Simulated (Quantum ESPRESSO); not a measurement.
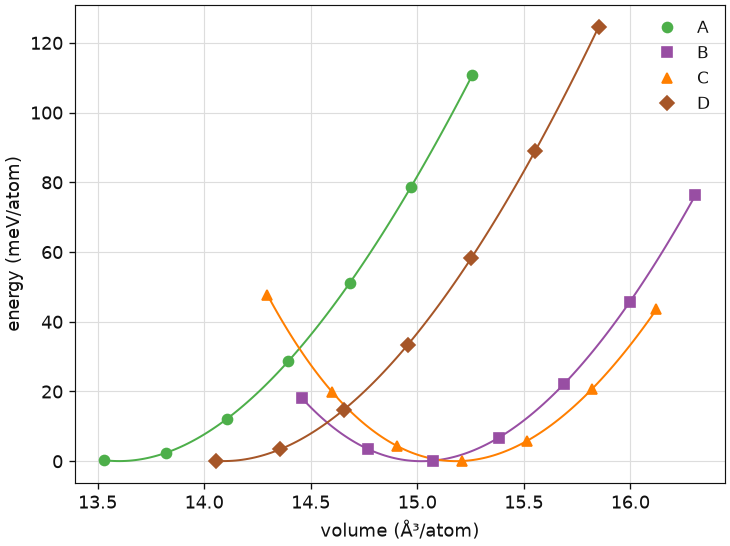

The plot gives the computed energy against volume, with one curve for each compound, for NbRh, NbRu, TiRh and ZnPt (all in space group P4/mmm (No. 123)). The labels are replaced by letters.

Calculation (Quantum ESPRESSO 7.5): plane-wave DFT, no spin polarisation; energies at scaled volumes of the given cell, shape and fractions fixed, counted from the fit's minimum, third-order Birch-Murnaghan fit. Level: LDA.

| setting | value |
| --- | --- |
| occupations | Fermi–Dirac |
| smearing width | 0.05 eV |
| potentials | GBRV 1.5 LDA |

Question: Which letter stands for which compound?

Answer: A: ZnPt; B: NbRh; C: NbRu; D: TiRh.

Caveats: the fit and the printed pressures may not fully agree, or the minimum may lie near the end of the range (TiRh); spin-orbit coupling left out, heavy elements (ZnPt); the atomic fractions, and in a volume scan the shape, are frozen while scaling, which makes layered, chain and framework solids too stiff.

Run times: 4 timed runs behind this (LDA equation of state; inputs of 2 atoms) took 45 s to 4.3 min of wall time each, on 2 MPI ranks of various AMD EPYC, Arm Neoverse and Intel Xeon processors. Launch command: `OMP_NUM_THREADS=1 mpirun -n 2 pw.x -nk 2 -in pw.in > pw.out`. The hosts were shared with other jobs.
